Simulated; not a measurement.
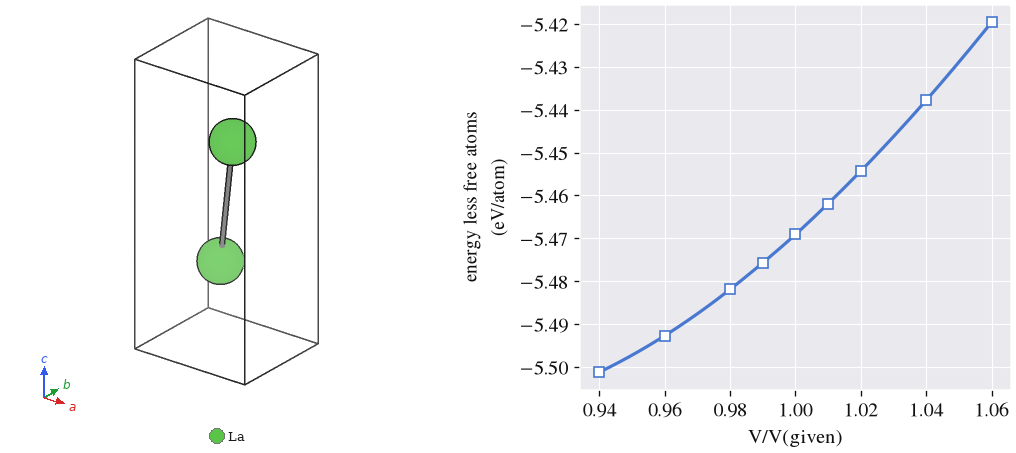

Plotted: energy less free atoms against V/V(given) for La, space group P6_3/mmc (No. 194). The conventional cell is drawn beside the plot.

The given structure:
```
La
1.0
     3.75000    0.00000    0.00000
    -1.87500    3.24760    0.00000
     0.00000    0.00000    6.07000
La
2
Direct
  0.33333 0.66667 0.25000
  0.66667 0.33333 0.75000
```

Computed with an electronic-structure code: periodic Kohn-Sham DFT of a crystal at fixed atoms, scaled to the stated factor times the given cell; pressure positive in compression, energy less spherical unpolarised free atoms. Level: LDA.

```tsv
setting	value
method	all-electron LAPW
relativity	scalar
k mesh	11×11×6
occupations	Fermi–Dirac
smearing width	0.05 eV
basis error target	0.25 (meV/atom)
nucleus	Gaussian
```

V(given) is 36.96 Å³/atom.

From this curve and the settings, what does the calculation give for the pressure at the same points?

The pressure falls from −1.603 GPa at V/V(given) 0.94 to −4.116 GPa at 1.06.

```tsv
V/V(given)	pressure (GPa)
0.94	-1.603
0.96	-2.103
0.98	-2.565
0.99	-2.784
1.00	-2.995
1.01	-3.199
1.02	-3.396
1.04	-3.768
1.06	-4.116
```

Note: no spin-orbit coupling on heavy atoms; the volumes run don't bracket the minimum of the energy, so any equilibrium value is extrapolated; the atomic fractions, and in a volume scan the shape, are frozen while scaling, which makes layered, chain and framework solids too stiff.

Cost: 9 timed runs behind this (inputs of 2 atoms) took 13 to 24 s of wall time each (median 14 s), on one thread of Intel Xeon 6975P-C (Granite Rapids). Launch command: `dft run input.yaml --threads 1 --pin off --max-ram 3072MiB --backend cpu --events-out ev --progress --plain --runs-dir out`. The hosts were shared with other jobs. The program was a development build.
